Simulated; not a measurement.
System: BN, space group P6_3mc (No. 186).

The given structure:
```yaml
crystal:
  lattice:
    - [2.55458, 0.00000, 0.00000]
    - [-1.27729, 2.21233, 0.00000]
    - [0.00000, 0.00000, 4.22451]
  atoms:
    - { symbol: B, position: [0.66667, 0.33333, 0.99981] }
    - { symbol: B, position: [0.33333, 0.66667, 0.49981] }
    - { symbol: N, position: [0.66667, 0.33333, 0.62519] }
    - { symbol: N, position: [0.33333, 0.66667, 0.12519] }
```

Computed with an electronic-structure code: one atom of a crystal moved along a line, all else fixed, by plane-wave density functional theory with PAW datasets, free energies less that of the undisturbed cell; scalar-relativistic. Level: PBE, no spin polarisation.

- wave cutoff: 420 eV
- k mesh: 12×12×6
- occupations: Gaussian
- smearing width: 0.05 eV
- k shift: (0, 0, 0) (mesh steps)
- start: relaxed
- moved atom: 1
- direction: (0, 0, 1) (Cartesian unit vector)

What does the calculation give for the energy change against displacement? The displacement takes the values −0.60, −0.48, −0.36, −0.24, −0.12, 0.00, 0.24, 0.36, 0.48, 0.60 Å.

The energy rises on both sides of the starting structure, which is therefore the lowest of these points. The energy change is 13.7 eV/cell at displacement −0.60 Å and 2.6 eV/cell at 0.60 Å; the lowest computed point is at displacement 0.00 Å (0.0 eV/cell). The harmonic force constant k (E = k x²/2 near the start) is 34.1 eV/Å².

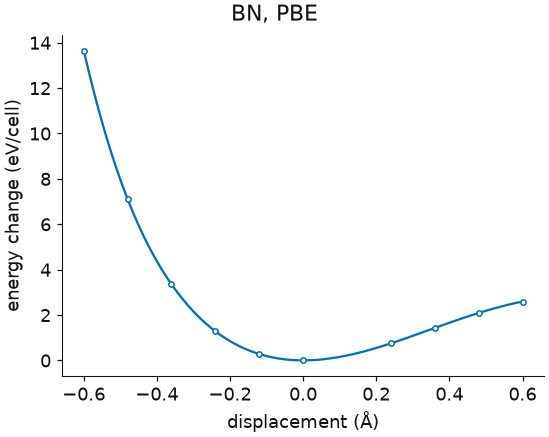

Limits of the calculation: atoms far too close at some points of the scan; gap closes along the scan on a mesh chosen for the insulator; no spin polarisation, a magnetic state may lie lower.

Time and hardware: 10 of the runs behind this (PBE single point; inputs of 4 atoms) took 1.5 to 6.1 s of wall time each (median 3.7 s), on 1 to 2 threads of Arm Neoverse V1 or Intel Xeon Platinum 8259CL (Skylake/Cascade Lake). Launch command of the longest: `dft run input.yaml --threads 1 --pin off --max-ram 2560MiB --backend cpu --events-out ev --progress --plain --runs-dir out`. The hosts were shared with other jobs. The program was a development build.
